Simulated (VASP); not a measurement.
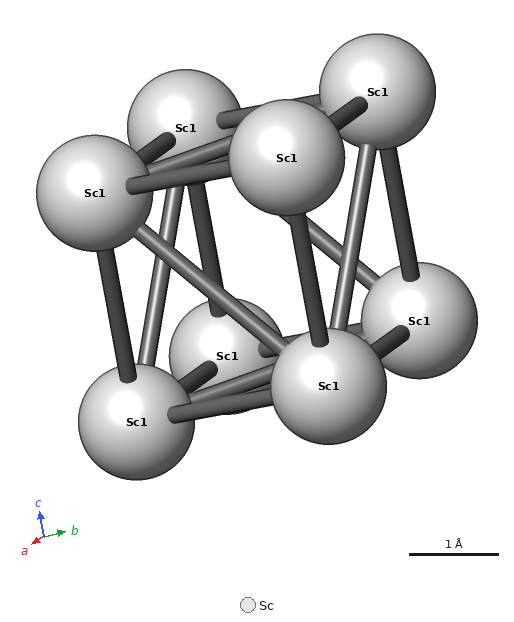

Fig. 1: The input geometry of run 1 (ball-and-stick view of the reduced cell, seen slightly off an axis; atoms are numbered from 1 in the order of the input). An atom can appear more than once, as a periodic image.

# From Sc to Al

System: Sc (P-1, 1 atom in the cell).
Method of run 1: Kohn-Sham DFT of a periodic cell, PBE, VASP PAW PBE potentials, recommended, no spin polarisation (VASP 6.6.1).
System of run 2: Al (P-1, 1 atom in the cell).

On run 1: The structure derives from a Materials Project entry. On run 2: The structure derives from a Materials Project entry. It belongs to a series of runs on one base structure; here: Sc replaced by Al, lengths x 0.827, a random strain, with a shift of the atoms where the space group lets them move. 

### INCAR, run 1
```
SYSTEM = Sc
  ALGO = Fast
  EDIFF = 1E-7
  ENCUT = 520
  GGA = PE
  ISIF = 2
  ISMEAR = 0
  LASPH = .TRUE.
  LCHARG = .FALSE.
  LREAL = .FALSE.
  LWAVE = .FALSE.
  NBANDS = 12
  NELM = 100
  PREC = Accurate
  SIGMA = 0.1
```

### KPOINTS, run 1
```
k-points
0
G
  16 16 16
  0 0 0
```

### POSCAR, run 1
```
Sc
1.0
    3.3305204437     -0.0154014357     -0.0082610611
    1.5487371507      2.9994865424     -0.0013441531
    1.5998301210      0.9743318642      2.7891279583
Sc
1
Direct
    0.0000000000      0.0000000000      0.0000000000
```

Command:
```bash
cat potpaw_PBE.64/Sc_sv/POTCAR > POTCAR
mpirun -np 1 vasp_std > vasp.out
```

Hardware: 1 thread of Intel Xeon (Granite Rapids), 64 GiB of memory available, shared host.

### OSZICAR and lines of OUTCAR (run 1)
```
N       E                     dE             d eps       ncg     rms          rms(c)
DAV:   1     0.749135074764E+02    0.74914E+02   -0.50554E+03 49372   0.872E+02
DAV:   2    -0.540373281816E+01   -0.80317E+02   -0.78885E+02 49272   0.284E+02
DAV:   3    -0.691908533548E+01   -0.15154E+01   -0.14816E+01 67740   0.503E+01
DAV:   4    -0.694528565668E+01   -0.26200E-01   -0.26157E-01 61956   0.528E+00
DAV:   5    -0.694572795719E+01   -0.44230E-03   -0.44229E-03 65984   0.646E-01    0.490E+00
RMM:   6    -0.620974980673E+01    0.73598E+00   -0.79317E-01 51179   0.113E+01    0.157E+00
RMM:   7    -0.614985858147E+01    0.59891E-01   -0.85762E-01 64019   0.733E+00    0.947E-01
RMM:   8    -0.614504728064E+01    0.48113E-02   -0.78301E-02 52750   0.391E+00    0.501E-01
RMM:   9    -0.614075362922E+01    0.42937E-02   -0.25172E-02 60433   0.150E+00    0.108E-01
RMM:  10    -0.614063319526E+01    0.12043E-03   -0.42120E-03 71565   0.602E-01    0.519E-02
RMM:  11    -0.614069173520E+01   -0.58540E-04   -0.90042E-04 73359   0.198E-01    0.359E-02
RMM:  12    -0.614066764806E+01    0.24087E-04   -0.85853E-05 61132   0.127E-01    0.723E-03
RMM:  13    -0.614067069763E+01   -0.30496E-05   -0.29540E-05 67090   0.460E-02    0.464E-03
RMM:  14    -0.614067048926E+01    0.20837E-06   -0.24018E-06 64151   0.163E-02    0.177E-03
RMM:  15    -0.614067046512E+01    0.24146E-07   -0.66242E-07 59323   0.107E-02
   1 F= -.61406705E+01 E0= -.61349945E+01  d E =-.113518E-01
[... from OUTCAR:]
  free energy    TOTEN  =        -6.14067047 eV
  energy without entropy =       -6.12931863  energy(sigma->0) =       -6.13499455
 E-fermi :   3.0190     XC(G=0):  -9.3853     alpha+bet : -9.2973
  free  energy   TOTEN  =        -6.1406704651 eV
  energy  without entropy=       -6.1293186273  energy(sigma->0) =       -6.13499455
```

For run 2 the input was changed thus:
```diff
-SYSTEM = Sc
+SYSTEM = Al
-  LCHARG = .FALSE.
+  LCHARG = .TRUE.
+  LELF = .TRUE.
+  LVHAR = .TRUE.
-  NBANDS = 12
+  NBANDS = 8
-  16 16 16
+  18 18 18
-Sc
+Al
-    3.3305204437     -0.0154014357     -0.0082610611
-    1.5487371507      2.9994865424     -0.0013441531
-    1.5998301210      0.9743318642      2.7891279583
-Sc
+    2.7055444227      0.0000000000      0.0000000000
+    1.2692280186      2.4031982618      0.0000000000
+    1.3088448505      0.7828147959      2.2595886067
+Al
```

What does this change do to the results?

The total energies belong to different systems, so their difference says nothing on which is more stable or more accurate. The pressure goes from −5.22 to 11.83 GPa. The volume per atom goes from 27.96 to 14.69 Å³. The SCF takes 11 iterations against 15. The irreducible k-points go from 2052 to 2920. The plane waves at Γ go from 768.0 to 407.0. On the same kind of shared host run 2 took about 0.25 times as long.

### OSZICAR and lines of OUTCAR (run 2)
```
N       E                     dE             d eps       ncg     rms          rms(c)
DAV:   1    -0.216533438177E+01   -0.21653E+01   -0.90127E+02 46992   0.208E+02
DAV:   2    -0.370072943716E+01   -0.15354E+01   -0.14815E+01 65296   0.199E+01
DAV:   3    -0.370766104941E+01   -0.69316E-02   -0.69281E-02 60304   0.149E+00
DAV:   4    -0.370767775983E+01   -0.16710E-04   -0.16710E-04 73272   0.628E-02
DAV:   5    -0.370767779775E+01   -0.37927E-07   -0.38549E-07 61104   0.159E-03    0.153E+00
RMM:   6    -0.369304624365E+01    0.14632E-01   -0.71747E-04 46763   0.154E-01    0.899E-01
RMM:   7    -0.368242763578E+01    0.10619E-01   -0.25330E-03 56236   0.273E-01    0.137E-01
RMM:   8    -0.368244500281E+01   -0.17367E-04   -0.17067E-04 53479   0.807E-02    0.242E-02
RMM:   9    -0.368244677660E+01   -0.17738E-05   -0.23958E-05 54871   0.306E-02    0.134E-02
RMM:  10    -0.368244596564E+01    0.81095E-06   -0.46250E-06 56674   0.132E-02    0.238E-02
RMM:  11    -0.368244603792E+01   -0.72278E-07   -0.92867E-07 54556   0.538E-03
   1 F= -.36824460E+01 E0= -.36815855E+01  d E =-.172107E-02
[... from OUTCAR:]
  free energy    TOTEN  =        -3.68244604 eV
  energy without entropy =       -3.68072497  energy(sigma->0) =       -3.68158550
 E-fermi :   9.2545     XC(G=0): -10.6233     alpha+bet :-16.7073
  free  energy   TOTEN  =        -3.6824460379 eV
  energy  without entropy=       -3.6807249704  energy(sigma->0) =       -3.68158550
```

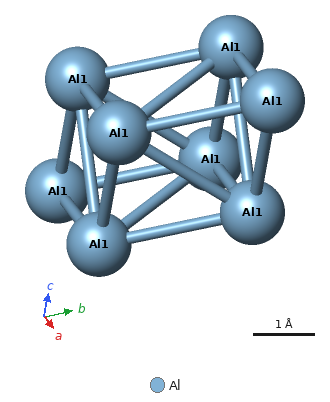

Fig. 2: The input structure of run 2 (ball-and-stick view of the cell of the calculation, seen slightly off an axis; atoms are numbered from 1 in the order of the input). An atom can appear more than once, as a periodic image.

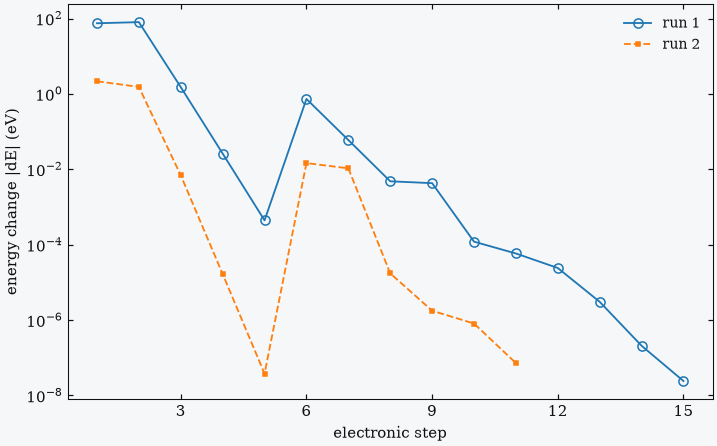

Fig. 3: Convergence of the two runs: energy change |dE| against the electronic step. Run 1 takes 15 steps in all, and run 2 takes 11.

### The two runs side by side

| quantity | run 1 | run 2 |
| --- | --- | --- |
| outcome | converged | converged |
| free energy per atom (eV) | −6.1407 | −3.6824 |
| energy per atom, smearing taken to zero (eV) | −6.1350 | −3.6816 |
| gap on the mesh (eV) | 0.00 | 0.00 |
| pressure (GPa) | −5.22 | 11.83 |
| volume per atom (Å³) | 27.96 | 14.69 |
| largest force (eV/Å) | 0.000 | 0.000 |
| SCF iterations | 15 | 11 |
| irreducible k-points | 2052 | 2920 |
| plane waves at Γ | 768 | 407 |

For run 1: The cell is under a tension of 5.2 GPa at this level, so it is not at its volume of zero pressure. For run 2: The cell is under a pressure of 11.8 GPa at this level, so it is not at its volume of zero pressure.

Of two timed runs behind this (PBE single point), the shorter took 90 s of wall time and the longer 5.9 min, on one MPI rank of Intel Xeon 6975P-C (Granite Rapids). The machines were shared, so the times are rough.
